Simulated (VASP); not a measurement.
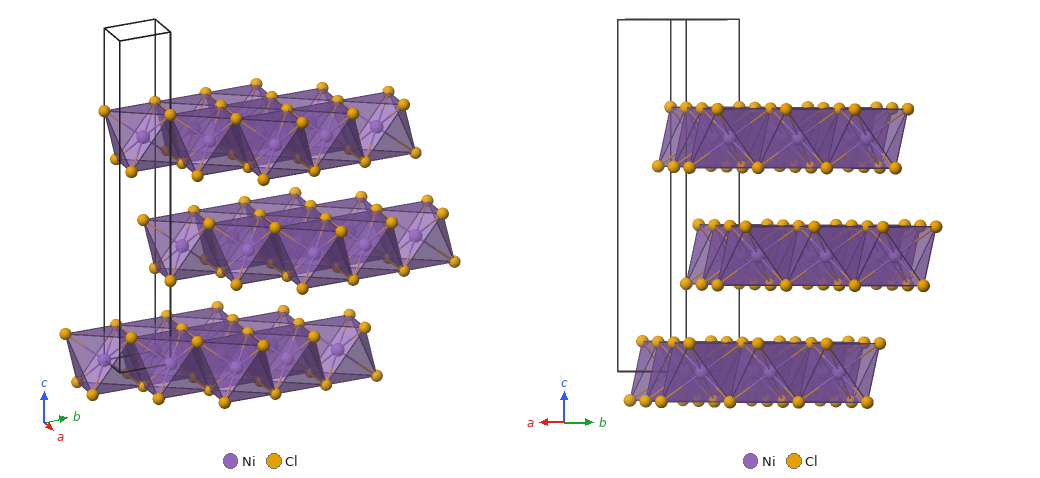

Polyhedra are drawn about Ni (bonds: Cl–Ni below 2.8 Å); other atoms are plain spheres. Two views of the same piece.

System NiCl2 (space group R-3m, No. 166); source of the atomic positions: an entry of the Crystallography Open Database, as set up for an electronic-structure calculation.

Sharing among the drawn polyhedra:

```
site        polyhedron  corner-sharing neighbours  edge-sharing  face-sharing  bond (Å)
  Ni  NiCl6 octahedron                          0             6             0      2.50
```

They form layers of edge-sharing octahedra parallel to (001).

Time and hardware: the PBE single point behind this (3 atoms in its input) took 9.5 min of wall time on one MPI rank of Intel Xeon Platinum 8488C (Sapphire Rapids). The host was shared, so the time is rough.
